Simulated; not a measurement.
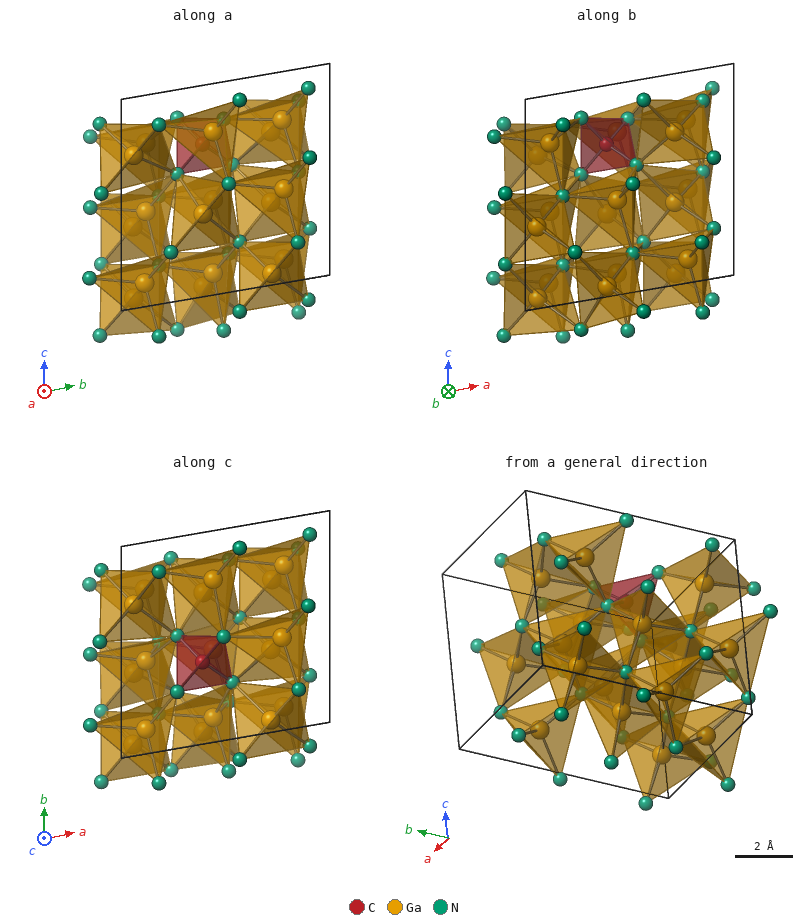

The crystal in a polyhedral representation, seen along the a axis, along the b axis, along the c axis and from a general direction. The edges of the simulation cell are marked. Some atoms of the next cells are drawn as well.

Lattice: a = 7.65 Å, b = 7.65 Å, c = 7.65 Å, α = 78.22°, β = 78.22°, γ = 78.22°.

Bonding distances used: C–N up to 1.71 Å, Ga–N up to 2.48 Å (cut-off distances).

The composition is Ga17CN18.

Identify the Bravais lattice.

Answer. Rhombohedral (trigonal R) lattice; the crystal system is trigonal.

What is C bonded to?

Answer. Each C has four N in a tetrahedral arrangement at about 1.6 Å.

Describe the environment of the Ga atoms.

Answer. Each Ga has four N in a distorted tetrahedral arrangement at about 1.9 to 2.1 Å.

It goes back to a structure listed in the Materials Project, repeated into a supercell with a point defect put in. The atoms were relaxed in a fixed cell with DFT PBE, scalar-relativistic, plane waves, PAW.

The PBE relaxation behind this (36 atoms in its input) took 2.1 min of wall time on 8 threads of Arm Neoverse V1, with a peak memory of 1.8 GiB. The host was shared with other jobs. The program was a development build.
